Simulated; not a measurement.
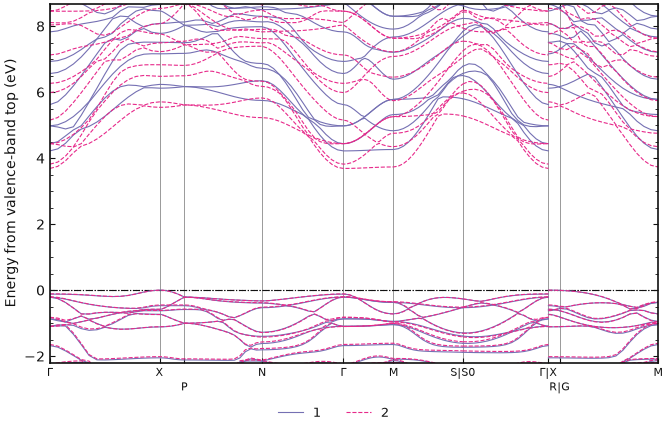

Band structures of Sr2HfO4, space group I4/mmm (No. 139), 7 atoms in the cell, by two methods on the same cell. Each is counted from its own valence-band top.

Which curve is which? The methods: PBE, r2SCAN.

1 is r2SCAN; 2 is PBE. r2SCAN gives a gap of 4.22 eV along the path and PBE gives a gap of 3.69 eV along the path.

Settings. r2SCAN: DFT r2SCAN, scalar-relativistic, plane waves, PAW, no spin polarisation, 8×8×8 k mesh, 500 eV cutoff, Gaussian smearing of 0.02 eV. PBE: DFT PBE, scalar-relativistic, plane waves, PAW, no spin polarisation, 8×8×8 k mesh, 420 eV cutoff, Gaussian smearing of 0.02 eV.

Spin-orbit coupling is left out, which matters for Hf.

Time and hardware: of two timed runs behind this (inputs of 7 atoms), the shorter took 2.6 min of wall time and the longer 3.5 min, on one thread of Arm Neoverse V1. The hosts were shared with other jobs. The program was a development build.
